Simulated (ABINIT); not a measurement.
**BiTe: geometry relaxation (part 1 of 3)**

BiTe (2 atoms in the cell), computed with Kohn-Sham DFT of a periodic cell, PBE, JTH PAW PBE v2.0, no spin polarisation (ABINIT 10.8.3).

The structure derives from an entry of the Crystallography Open Database.

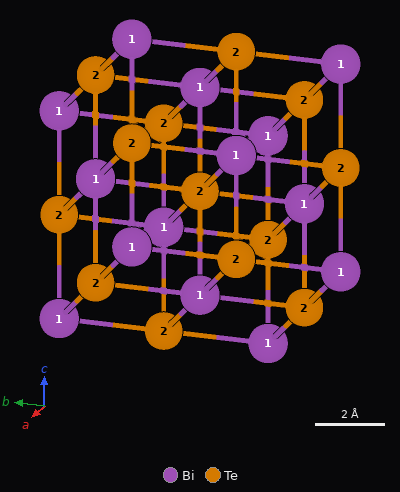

Figure 1. The input geometry (ball-and-stick view of the cell 4 times as large as that of the calculation, set on its symmetry axes, seen at an oblique angle; atoms are numbered from 1 in the order of the input).

**Key numbers**

- outcome: converged
- space group (tolerance 0.01 Å): Fm-3m (225)
- electrons treated: 21
- free energy: −2189.7280 eV
- Fermi energy: 1.019 eV
- gap on the k-point mesh: none (metallic)
- pressure: 10.00 GPa
- final volume: 59.18 Å³
- largest force (length of the vector) at the end: under 0.001 eV/Å
- final cell: a = 4.374 Å, b = 4.374 Å, c = 4.374 Å, α = 60.00°, β = 60.00°, γ = 60.00°
- hardware: 1 thread of Arm Neoverse V2, 24 GiB of memory available, shared host
- wall time: 2 min
- peak memory: 0.18 GiB

Spin–orbit coupling is left out, which matters for Bi. The cell is under a pressure of 10.0 GPa at this level, so it is not at its equilibrium volume.

**Input**
```
# Pseudopotentials
pp_dirpath "./"
pseudos "Bi.GGA_PBE-JTH.xml, Te.GGA_PBE-JTH.xml"

# Structure
acell 3*1.0
rprim
     0.0000000000     6.1132640132     6.1132640132
     6.1132640132     0.0000000000     6.1132640132
     6.1132640132     6.1132640132     0.0000000000
ntypat 2
znucl 83 52
natom 2
typat 1 2
xred
     0.0000000000     0.0000000000     0.0000000000
     0.5000000000     0.5000000000     0.5000000000
chkprim 0
chksymtnons 0
tolsym 1.0e-6

# Plane-wave basis
ecut 22.0
pawecutdg 44.0
pawxcdev 0

# k points
kptopt 1
ngkpt 7 7 7
nshiftk 1
shiftk 0.0 0.0 0.0

# Exchange and correlation
ixc 11

# Bands and occupations
nband 15
occopt 3
tsmear 0.05 eV

# SCF cycle
nstep 100
tolvrs 1.0e-9

# Output
iomode 3
prtwf 0
prtden 0
prteig 0
prtebands 0
enunit 1

# Relaxation
ionmov 2
ntime 60
tolmxf 5.0e-5
optcell 2
dilatmx 1.08
ecutsm 0.5
strtarget 3*-3.398931e-04 3*0.0
```

Run as:
```bash
abinit run.abi > log 2>&1
```

**Log**
```
.Version 10.8.3 of ABINIT
 Symmetries : space group Fm -3 m (#225); Bravais cF (face-center cubic)
================================================================================
 Values of the parameters that define the memory need of the present run
     intxc =       0    ionmov =       2      iscf =      17    lmnmax =      18
     lnmax =       6     mgfft =      40  mpssoang =       3    mqgrid =    3001
     natom =       2  nloc_mem =       2    nspden =       1   nspinor =       1
    nsppol =       1      nsym =      48    n1xccc =       1    ntypat =       2
    occopt =       3   xclevel =       2
       mpw =        2858          nfft =       64000          nkpt =          20
 PAW method is used; the additional fine FFT grid is defined by:
   mgfftf=        60    nfftf =    216000
================================================================================
================================================================================

--------------------------------------------------------------------------------
------------- Echo of variables that govern the present computation ------------
--------------------------------------------------------------------------------
 -outvars: echo values of preprocessed input variables --------
            acell      1.0000000000E+00  1.0000000000E+00  1.0000000000E+00 Bohr
              amu      2.08980370E+02  1.27600000E+02
          chkprim           0
      chksymtnons           0
          dilatmx      1.08000000E+00
             ecut      2.20000000E+01 Hartree
           ecutsm      5.00000000E-01 Hartree
           enunit           1
           ionmov           2
              ixc          11
         kptrlatt        7    0    0      0    7    0      0    0    7
          kptrlen      6.05182261E+01
            natom           2
            nband          15
            ngfft          40      40      40
          ngfftdg          60      60      60
             nkpt          20
            nstep         100
             nsym          48
            ntime          60
           ntypat           2
           occopt           3
          optcell           2
        pawecutdg      4.40000000E+01 Hartree
         pawxcdev           0
           prtden           0
        prtebands           0
           prteig           0
            prtwf           0
            rprim      0.0000000000E+00  6.1132640132E+00  6.1132640132E+00
                       6.1132640132E+00  0.0000000000E+00  6.1132640132E+00
                       6.1132640132E+00  6.1132640132E+00  0.0000000000E+00
          spgroup         225
        strtarget     -3.39893100E-04 -3.39893100E-04 -3.39893100E-04
                       0.00000000E+00  0.00000000E+00  0.00000000E+00
           tolsym      1.00000000E-06
           tolvrs      1.00000000E-09
           tsmear      1.83746611E-03 Hartree
            typat      1  2
           useylm           1
           xangst      0.0000000000E+00  0.0000000000E+00  0.0000000000E+00
                       3.2349999978E+00  3.2349999978E+00  3.2349999978E+00
            xcart      0.0000000000E+00  0.0000000000E+00  0.0000000000E+00
                       6.1132640132E+00  6.1132640132E+00  6.1132640132E+00
             xred      0.0000000000E+00  0.0000000000E+00  0.0000000000E+00
                       5.0000000000E-01  5.0000000000E-01  5.0000000000E-01
            znucl       83.00000   52.00000

================================================================================

 chkinp: Checking input parameters for consistency.

================================================================================
== DATASET  1 ==================================================================

--- !DatasetInfo
iteration_state: {dtset: 1, }
dimensions: {natom: 2, nkpt: 20, mband: 15, nsppol: 1, nspinor: 1, nspden: 1, mpw: 2858, }
cutoff_energies: {ecut:  22.0, pawecutdg:  44.0, }
electrons: {nelect:   2.10000000E+01, charge:   0.00000000E+00, occopt:   3.00000000E+00, tsmear:   1.83746611E-03, }
meta: {optdriver: 0, ionmov: 2, optcell: 2, iscf: 17, paral_kgb: 0, }
...

 Exchange-correlation functional for the present dataset will be:
  GGA: Perdew-Burke-Ernzerhof functional - ixc=11
  J.P.Perdew, K.Burke, M.Ernzerhof, PRL 77, 3865 (1996)

 Real(R)+Recip(G) space primitive vectors, cartesian coordinates (Bohr,Bohr^-1):
 R(1)=  0.0000000  6.1132640  6.1132640  G(1)= -0.0817894  0.0817894  0.0817894
 R(2)=  6.1132640  0.0000000  6.1132640  G(2)=  0.0817894 -0.0817894  0.0817894
 R(3)=  6.1132640  6.1132640  0.0000000  G(3)=  0.0817894  0.0817894 -0.0817894
 Unit cell volume ucvol=  4.5692977E+02 bohr^3
 Angles (23,13,12)=  6.00000000E+01  6.00000000E+01  6.00000000E+01 degrees

 Coarse grid specifications (used for wave-functions):

 getcut: wavevector=  0.0000  0.0000  0.0000  ngfft=  40  40  40
         ecut(hartree)=     25.661   => boxcut(ratio)=   2.02895

 Fine grid specifications (used for densities):

 getcut: wavevector=  0.0000  0.0000  0.0000  ngfft=  60  60  60
         ecut(hartree)=     51.322   => boxcut(ratio)=   2.15203

--- Pseudopotential description ------------------------------------------------
- pspini: atom type   1  psp file is ./Bi.GGA_PBE-JTH.xml
 Pseudopotential format is: paw10
 basis_size (lnmax)=  6 (lmn_size= 18), orbitals=   0   0   1   1   2   2
 Spheres core radius: rc_sph= 2.41230754
 Shapefunction is BESSEL type: shapef(r,l)=aa(1,l)*jl(q(1,l)*r)+aa(2,l)*jl(q(2,l)*r)
 Radius for shape functions =  2.20555141
 Compensation charge density is not taken into account in XC energy/potential

- pspini: atom type   2  psp file is ./Te.GGA_PBE-JTH.xml
 Pseudopotential format is: paw10
 basis_size (lnmax)=  4 (lmn_size=  8), orbitals=   0   0   1   1
 Spheres core radius: rc_sph= 2.31107438
 Shapefunction is SIN type: shapef(r)=[sin(pi*r/rshp)/(pi*r/rshp)]**2
 Radius for shape functions =  2.10488624
 Compensation charge density is not taken into account in XC energy/potential

   2.90070400E+03                                ecore*ucvol(ha*bohr**3)
--------------------------------------------------------------------------------

================================================================================

=== [ionmov= 2] Broyden-Fletcher-Goldfarb-Shanno method (forces)
================================================================================

--- Iteration: ( 1/60) Internal Cycle: (1/1)
--------------------------------------------------------------------------------

---SELF-CONSISTENT-FIELD CONVERGENCE--------------------------------------------

--- !BeginCycle
iteration_state: {dtset: 1, itime: 1, icycle: 1, }
solver: {iscf: 17, nstep: 100, nline: 4, wfoptalg: 10, }
tolerances: {tolvrs: 1.00E-09, }
...

     iter   Etot(hartree)      deltaE(h)  residm     nres2
 ETOT  1  -78.144921227654    -7.814E+01 2.881E+01 9.798E+00
 ETOT  2  -80.494451144055    -2.350E+00 2.786E-01 6.062E+00
 ETOT  3  -80.482733530452     1.172E-02 1.121E-01 1.426E+00
 ETOT  4  -80.481624215807     1.109E-03 1.170E-02 5.407E-01
 ETOT  5  -80.480761651994     8.626E-04 2.581E-03 1.160E-01
 ETOT  6  -80.480554735215     2.069E-04 4.479E-03 3.166E-03
 ETOT  7  -80.480591091768    -3.636E-05 3.138E-04 6.136E-04
 ETOT  8  -80.480592397906    -1.306E-06 2.599E-04 1.324E-04
 ETOT  9  -80.480592599762    -2.019E-07 1.025E-04 1.740E-05
 ETOT 10  -80.480592630210    -3.045E-08 8.458E-05 2.040E-07
 ETOT 11  -80.480592632529    -2.319E-09 5.521E-05 6.399E-08
 ETOT 12  -80.480592632405     1.235E-10 4.002E-05 5.289E-09
 ETOT 13  -80.480592632412    -6.835E-12 2.628E-05 1.366E-09
 ETOT 14  -80.480592632406     6.580E-12 1.786E-05 1.332E-10

 At SCF step   14       nres2   =  1.33E-10 < tolvrs=  1.00E-09 =>converged.

 Cartesian components of stress tensor (hartree/bohr^3)
  sigma(1 1)= -2.86291552E-05  sigma(3 2)=  0.00000000E+00
  sigma(2 2)= -2.86291552E-05  sigma(3 1)=  0.00000000E+00
  sigma(3 3)= -2.86291552E-05  sigma(2 1)=  0.00000000E+00

--- !ResultsGS
iteration_state: {dtset: 1, itime: 1, icycle: 1, }
comment   : Summary of ground state results
lattice_vectors:
- [  0.0000000,   6.1132640,   6.1132640, ]
- [  6.1132640,   0.0000000,   6.1132640, ]
- [  6.1132640,   6.1132640,   0.0000000, ]
lattice_lengths: [   8.64546,    8.64546,    8.64546, ]
lattice_angles: [ 60.000,  60.000,  60.000, ] # degrees, (23, 13, 12)
lattice_volume:   4.5692977E+02
convergence: {deltae:  6.580E-12, res2:  1.332E-10, residm:  1.786E-05, diffor: null, }
etotal    :  -8.04805926E+01
entropy   :   0.00000000E+00
fermie    :   5.92605383E-03
cartesian_stress_tensor: # hartree/bohr^3
- [ -2.86291552E-05,   0.00000000E+00,   0.00000000E+00, ]
- [  0.00000000E+00,  -2.86291552E-05,   0.00000000E+00, ]
- [  0.00000000E+00,   0.00000000E+00,  -2.86291552E-05, ]
pressure_GPa:   8.4230E-01
xred      :
- [  0.0000E+00,   0.0000E+00,   0.0000E+00, Bi]
- [  5.0000E-01,   5.0000E-01,   5.0000E-01, Te]
cartesian_forces: # hartree/bohr
- [ -0.00000000E+00,  -0.00000000E+00,  -0.00000000E+00, ]
- [ -0.00000000E+00,  -0.00000000E+00,  -0.00000000E+00, ]
force_length_stats: {min:   0.00000000E+00, max:   0.00000000E+00, mean:   0.00000000E+00, }
...

 Integrated electronic density in atomic spheres:
 ------------------------------------------------
 Atom  Sphere_radius  Integrated_density
    1        2.41231         12.11074998
    2        2.31107          3.08045410

---OUTPUT-----------------------------------------------------------------------

 Cartesian coordinates (xcart) [bohr]
  0.00000000000000E+00  0.00000000000000E+00  0.00000000000000E+00
  6.11326401320000E+00  6.11326401320000E+00  6.11326401320000E+00
 Reduced coordinates (xred)
  0.00000000000000E+00  0.00000000000000E+00  0.00000000000000E+00
  5.00000000000000E-01  5.00000000000000E-01  5.00000000000000E-01
 Cartesian forces (fcart) [Ha/bohr]; max,rms= 0.00000E+00 0.00000E+00 (free atoms)
 -0.00000000000000E+00 -0.00000000000000E+00 -0.00000000000000E+00
 -0.00000000000000E+00 -0.00000000000000E+00 -0.00000000000000E+00
 Gradient of E wrt nuclear positions in reduced coordinates (gred)
  0.00000000000000E+00  0.00000000000000E+00  0.00000000000000E+00
  0.00000000000000E+00  0.00000000000000E+00  0.00000000000000E+00
 Scale of Primitive Cell (acell) [bohr]
  1.00000000000000E+00  1.00000000000000E+00  1.00000000000000E+00
 Real space primitive translations (rprimd) [bohr]
  0.00000000000000E+00  6.11326401320000E+00  6.11326401320000E+00
  6.11326401320000E+00  0.00000000000000E+00  6.11326401320000E+00
  6.11326401320000E+00  6.11326401320000E+00  0.00000000000000E+00
 Unitary Cell Volume (ucvol) [Bohr^3]=  4.56929767440305E+02
 Angles (23,13,12)= [degrees]
  6.00000000000000E+01  6.00000000000000E+01  6.00000000000000E+01
 Lengths [Bohr]
  8.64546087783482E+00  8.64546087783482E+00  8.64546087783482E+00
 Stress tensor in cartesian coordinates (strten) [Ha/bohr^3]
 -2.86291552008024E-05  0.00000000000000E+00  0.00000000000000E+00
  0.00000000000000E+00 -2.86291552008041E-05  0.00000000000000E+00
  0.00000000000000E+00  0.00000000000000E+00 -2.86291552007972E-05
 Total energy (etotal) [Ha]= -8.04805926324055E+01

--- Iteration: ( 2/60) Internal Cycle: (1/1)
--------------------------------------------------------------------------------

---SELF-CONSISTENT-FIELD CONVERGENCE--------------------------------------------

--- !BeginCycle
iteration_state: {dtset: 1, itime: 2, icycle: 1, }
solver: {iscf: 17, nstep: 100, nline: 4, wfoptalg: 10, }
tolerances: {tolvrs: 1.00E-09, }
...

     iter   Etot(hartree)      deltaE(h)  residm     nres2
 ETOT  1  -80.493359226185    -8.049E+01 5.006E+03 3.066E+00
 ETOT  2  -80.480601533804     1.276E-02 1.817E+00 1.013E-01
 ETOT  3  -80.479952240989     6.493E-04 3.635E+00 3.141E-02
 ETOT  4  -80.479891204245     6.104E-05 6.234E+00 1.767E-03
 ETOT  5  -80.479911141451    -1.994E-05 9.794E+00 5.763E-04
 ETOT  6  -80.479911415183    -2.737E-07 1.741E+00 1.456E-04
 ETOT  7  -80.479912319867    -9.047E-07 2.419E-01 1.470E-05
 ETOT  8  -80.479912489204    -1.693E-07 1.779E-01 6.143E-06
 ETOT  9  -80.479912478479     1.072E-08 1.774E-01 1.825E-06
 ETOT 10  -80.479912472633     5.846E-09 2.469E-03 1.252E-07
 ETOT 11  -80.479912472243     3.900E-10 2.480E-03 1.197E-08
 ETOT 12  -80.479912472229     1.363E-11 2.260E-05 3.975E-10

 At SCF step   12       nres2   =  3.98E-10 < tolvrs=  1.00E-09 =>converged.

 Cartesian components of stress tensor (hartree/bohr^3)
  sigma(1 1)= -7.98945115E-05  sigma(3 2)=  0.00000000E+00
  sigma(2 2)= -7.98945115E-05  sigma(3 1)=  0.00000000E+00
  sigma(3 3)= -7.98945115E-05  sigma(2 1)=  0.00000000E+00

--- !ResultsGS
iteration_state: {dtset: 1, itime: 2, icycle: 1, }
comment   : Summary of ground state results
lattice_vectors:
- [  0.0000000,   6.0561789,   6.0561789, ]
- [  6.0561789,   0.0000000,   6.0561789, ]
- [  6.0561789,   6.0561789,   0.0000000, ]
lattice_lengths: [   8.56473,    8.56473,    8.56473, ]
lattice_angles: [ 60.000,  60.000,  60.000, ] # degrees, (23, 13, 12)
lattice_volume:   4.4424861E+02
convergence: {deltae:  1.363E-11, res2:  3.975E-10, residm:  2.260E-05, diffor: null, }
etotal    :  -8.04799125E+01
entropy   :   0.00000000E+00
fermie    :   1.21145482E-02
cartesian_stress_tensor: # hartree/bohr^3
- [ -7.98945115E-05,   0.00000000E+00,   0.00000000E+00, ]
- [  0.00000000E+00,  -7.98945115E-05,   0.00000000E+00, ]
- [  0.00000000E+00,   0.00000000E+00,  -7.98945115E-05, ]
pressure_GPa:   2.3506E+00
xred      :
- [  0.0000E+00,   0.0000E+00,   0.0000E+00, Bi]
- [  5.0000E-01,   5.0000E-01,   5.0000E-01, Te]
cartesian_forces: # hartree/bohr
- [ -0.00000000E+00,  -0.00000000E+00,  -0.00000000E+00, ]
- [ -0.00000000E+00,  -0.00000000E+00,  -0.00000000E+00, ]
force_length_stats: {min:   0.00000000E+00, max:   0.00000000E+00, mean:   0.00000000E+00, }
...

 Integrated electronic density in atomic spheres:
 ------------------------------------------------
 Atom  Sphere_radius  Integrated_density
    1        2.41231         12.12432275
    2        2.31107          3.08387927

---OUTPUT-----------------------------------------------------------------------

 Cartesian coordinates (xcart) [bohr]
  0.00000000000000E+00  0.00000000000000E+00  0.00000000000000E+00
  6.05617885302958E+00  6.05617885302958E+00  6.05617885302957E+00
 Reduced coordinates (xred)
  0.00000000000000E+00  0.00000000000000E+00  0.00000000000000E+00
  5.00000000000000E-01  5.00000000000000E-01  5.00000000000000E-01
 Cartesian forces (fcart) [Ha/bohr]; max,rms= 0.00000E+00 0.00000E+00 (free atoms)
 -0.00000000000000E+00 -0.00000000000000E+00 -0.00000000000000E+00
 -0.00000000000000E+00 -0.00000000000000E+00 -0.00000000000000E+00
 Gradient of E wrt nuclear positions in reduced coordinates (gred)
  0.00000000000000E+00  0.00000000000000E+00  0.00000000000000E+00
  0.00000000000000E+00  0.00000000000000E+00  0.00000000000000E+00
 Scale of Primitive Cell (acell) [bohr]
  8.56473027011156E+00  8.56473027011156E+00  8.56473027011156E+00
 Real space primitive translations (rprimd) [bohr]
  0.00000000000000E+00  6.05617885302957E+00  6.05617885302957E+00
  6.05617885302957E+00  0.00000000000000E+00  6.05617885302957E+00
  6.05617885302958E+00  6.05617885302958E+00  0.00000000000000E+00
 Unitary Cell Volume (ucvol) [Bohr^3]=  4.44248605149444E+02
 Angles (23,13,12)= [degrees]
  6.00000000000000E+01  6.00000000000000E+01  6.00000000000000E+01
 Lengths [Bohr]
  8.56473027011156E+00  8.56473027011156E+00  8.56473027011156E+00
 Stress tensor in cartesian coordinates (strten) [Ha/bohr^3]
 -7.98945114619341E-05  0.00000000000000E+00  0.00000000000000E+00
  0.00000000000000E+00 -7.98945114619410E-05  0.00000000000000E+00
  0.00000000000000E+00  0.00000000000000E+00 -7.98945114619323E-05
 Total energy (etotal) [Ha]= -8.04799124722295E+01

 Difference of energy with previous step (new-old):
           Absolute (Ha)= 6.80160E-04
           Relative     = 8.45127E-06

--- Iteration: ( 3/60) Internal Cycle: (1/1)
--------------------------------------------------------------------------------

---SELF-CONSISTENT-FIELD CONVERGENCE--------------------------------------------

--- !BeginCycle
iteration_state: {dtset: 1, itime: 3, icycle: 1, }
solver: {iscf: 17, nstep: 100, nline: 4, wfoptalg: 10, }
tolerances: {tolvrs: 1.00E-09, }
...
```
